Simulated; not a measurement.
**A series of single points on BaGaSi**

System: BaGaSi (P-6m2, 3 atoms in the cell).
Method: DFT PBEsol, scalar-relativistic, plane waves, PAW, no spin polarisation.

The 7 runs differ only in the geometry, by a strain of the cell at fixed fractional positions. Against run 4, the strain is εzz = η. The structure derives from a Materials Project entry.

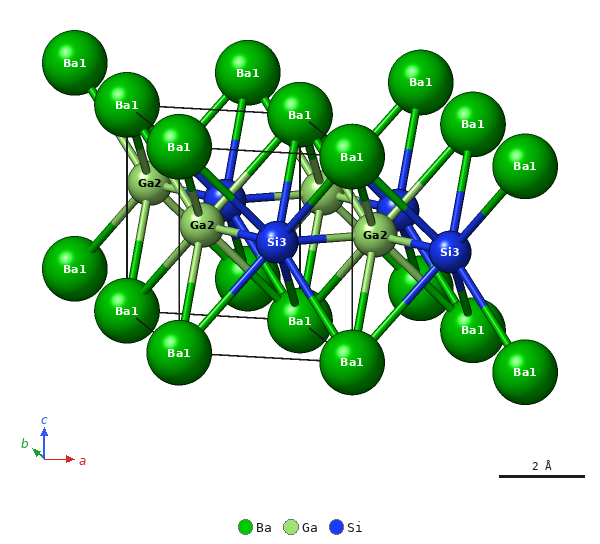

Figure 1. The structure of run 4 (ball-and-stick view of the cell of the calculation, repeated 2 × 2 × 1, seen slightly off an axis; atoms are numbered from 1 in the order of the input).

**Input of run 4**
```yaml
crystal:
  lattice:
    - [4.2119569586, 0.0, 0.0]
    - [-2.1059784793, 3.6476617258, 0.0]
    - [0.0, 0.0, 5.043223986]
  atoms:
    - { symbol: Ba, position: [0.0, 0.0, 0.0] }
    - { symbol: Ga, position: [0.3333333333, 0.6666666667, 0.5] }
    - { symbol: Si, position: [0.6666666667, 0.3333333333, 0.5] }
basis:
  ecutwfc: 420
kpoints:
  mp_grid: { grid: [12, 12, 8] }
hamiltonian:
  xc: pbesol
scf:
  occupations: { method: gaussian, width: 0.1 }
output:
  forces: true
  stress: true
  eigenvalues: true
```

Run 2 differs from it as follows:
```diff
-    - [0.0, 0.0, 5.043223986]
+    - [0.0, 0.0, 4.8414950266]
```

**Results, with one run withheld**

| run | strain parameter η (%) | free energy per atom, from the lowest run given (meV) | pressure (GPa) |
| --- | --- | --- | --- |
| 1 | −6.0000 | 27.81 | 3.37 |
| 2 | −4.0000 | ? | ? |
| 3 | −2.0000 | 2.97 | 0.98 |
| 4 | 0.0000 | 0.00 | −0.02 |
| 5 | 2.0000 | 2.71 | −0.89 |
| 6 | 4.0000 | 10.57 | −1.65 |
| 7 | 6.0000 | 22.95 | −2.29 |

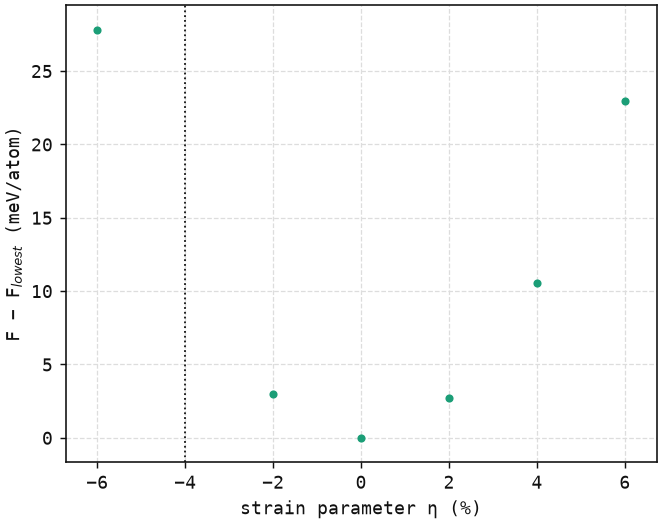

Figure 2. Free energy per atom of the runs given; the dotted line marks run 2.

Fit the runs given and predict run 2.

A cubic polynomial in the coordinate, fitted to the 6 runs given, misses them by at most 0.03 meV per atom. With x = η − 0.6667, it reads F = 0.31988 + 0.91161 x + 0.68292 x² − 0.010861 x³ (meV per atom). At run 2 it gives 12.04 meV per atom, and the run itself gives 12.09. The fit has its minimum at η = 0.0096 %.

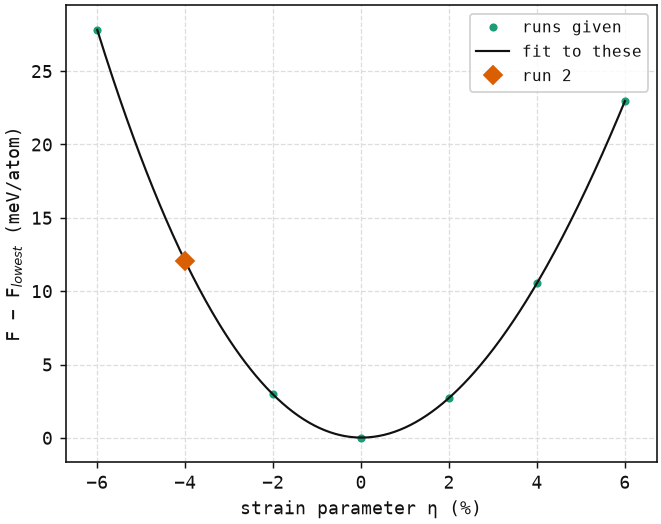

Figure 3. The fit and the withheld run.

**Output, shortened to warnings, some set-up lines, iterations and results (run 2)**
```
Basis set: ecut = 420 eV, 1463 PW (Γ), exchange–correlation on 60×60×72 points (8 copies of the dense FFT grid, shifted against one another)
Symmetry: 12 space group operations
k-points: 95 of 1152 (time reversal used)
Initial density: superposition of atomic densities (neutral atoms: chi_scale 0, normalization atom), corrected by the library's trained network
[...]
SCF iter   1: F=—  HF=-10228.797809 eV  |F-HF|=—  |Δ(HF+E_count)|=         —  Δρ=3.22e-3  dr2=1.79e-2  ethr=1.77e-3  ⟨swp⟩=7.2  Hψ=10108  notcnv=0
SCF iter   2: F=—  HF=-10228.793332 eV  |F-HF|=—  |Δ(HF+E_count)|=   4.48e-3  Δρ=1.96e-3  dr2=8.33e-3  ethr=6.62e-5  ⟨swp⟩=1.1  Hψ=2537  notcnv=0
SCF iter   3: F=—  HF=-10228.791236 eV  |F-HF|=—  |Δ(HF+E_count)|=   2.10e-3  Δρ=4.82e-4  dr2=4.23e-4  ethr=3.08e-5  ⟨swp⟩=2.0  Hψ=2089  notcnv=0  defer=1
SCF iter   4: F=—  HF=-10228.791124 eV  |F-HF|=—  |Δ(HF+E_count)|=   1.12e-4  Δρ=3.88e-4  dr2=1.29e-4  ethr=1.57e-6  ⟨swp⟩=2.0  Hψ=2827  notcnv=0  defer=1
SCF iter   5: F=—  HF=-10228.791090 eV  |F-HF|=—  |Δ(HF+E_count)|=   3.40e-5  Δρ=1.37e-4  dr2=4.41e-5  ethr=4.80e-7  ⟨swp⟩=2.0  Hψ=2171  notcnv=0  defer=1
SCF iter   6: F=—  HF=-10228.791078 eV  |F-HF|=—  |Δ(HF+E_count)|=   1.17e-5  Δρ=5.81e-5  dr2=5.18e-6  ethr=1.63e-7  ⟨swp⟩=2.3  Hψ=2056  notcnv=0  defer=1
SCF iter   7: F=—  HF=-10228.791077 eV  |F-HF|=—  |Δ(HF+E_count)|=   1.25e-6  Δρ=8.06e-6  dr2=1.23e-7  ethr=1.92e-8  ⟨swp⟩=2.9  Hψ=2868  notcnv=0  defer=1
SCF iter   8: F=-10228.791077 eV  HF=-10228.791077 eV  |F-HF|=1.52e-9  |Δ(HF+E_count)|=   1.90e-8  Δρ=3.07e-6  dr2=8.38e-9  ethr=3.70e-10  ⟨swp⟩=6.0  Hψ=8604  notcnv=0
SCF 1 converged in 8 iterations: F = -10228.791077 eV  dr2 = 8.38e-9
SCF converged after 8 iterations
Free energy (F): -10228.791077 eV
Harris-Foulkes:  -10228.791077 eV  (|F-HF|=1.52e-9)
Internal energy: -10228.785340 eV  (E = F + TS)
E sigma→0 (E₀):  -10228.788209 eV
Entropy (-TS):   -0.005737 eV (-1.912 meV/atom)
Fermi energy:    9.260133 eV
--- Per-component energies (eV) ---
  E_band       = -63.684274
  E_kinetic    = 327.343110
  E_local      = -2450.508109  (includes V_loc(G=0)·N_el)
  E_nonlocal   = 508.001337
  E_hartree    = 1120.519486
  E_xc         = -291.973652
  E_vxc        = -243.062114  (∫ρ·V_xc dr)
  E_paw        = -7586.433841  (= ΣΔE_a)
  E_vpaw       = -446.494746  (= ΣTr[D̂ρ^β])
  E_aug_tail   = -0.000144  (compensation charges beyond the density's cutoff)
  E_ewald      = -1856.779499
  E_core_change = 1.045972  (= ΣΔE_core)
  E_smearing   = -0.005737  (= −TS)
  E_closure    = 0.000000  (closes the sum)
  Σ components = -10228.791077   (vs F -10228.791077, Δ=0.00e0)
--- Forces (eV/Å), atoms counted from 1 ---
  atom   1  Ba     0.00000000    -0.00000000     0.00000000
  atom   2  Ga     0.00000000     0.00000000    -0.00000000
  atom   3  Si    -0.00000000    -0.00000000     0.00000000
  max |Σ_I F_I| component: 8.56e-17 eV/Å
--- Stress (GPa, compression-positive) ---
        1.238615       0.000000      -0.000000
        0.000000       1.238615       0.000000
       -0.000000       0.000000       3.831083
  P = ⅓ Tr σ = 2.1028 GPa (21.028 kbar)
```

Cost: 7 timed runs behind this (PBEsol single point; inputs of 3 atoms) took 14 to 16 s of wall time each (median 15 s), on one thread (processor not recorded). The program was a development build.
